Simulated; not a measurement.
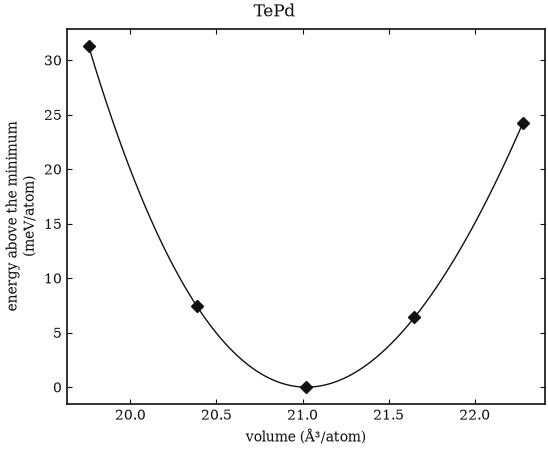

The plot gives the computed energy above the minimum against volume for TePd, space group P6_3/mmc (No. 194).

Cell as given: a = 4.157 Å, b = 4.157 Å, c = 5.618 Å, α = 90.00°, β = 90.00°, γ = 120.00°; 4 atoms.

Method: third-order Birch-Murnaghan fit to density functional energies at scaled volumes of the given relaxed cell, shape and atoms relaxed at each volume (as far as symmetry leaves them free); energies count from the fitted minimum; plane waves with PAW datasets, Γ-centred k mesh. Level: PBEsol, no spin polarisation.

- wave cutoff: 420 eV
- k mesh: 12×12×8
- occupations: Gaussian
- smearing width: 0.1 eV

Tabulate the plotted points.

```csv
volume (Å³/atom),energy above the minimum (meV/atom)
19.757,31.3
20.388,7.4
21.018,0.0
21.649,6.4
22.280,24.2
```

Wall times with 4 atoms in the input, where recorded: PBEsol fixed-volume relaxation (4 runs), 34 to 56 s each; PBEsol cell relaxation, 93 s. They ran on one thread of Arm Neoverse V1. This isn't a like-for-like benchmark. The hosts were shared, and the program was a development build.
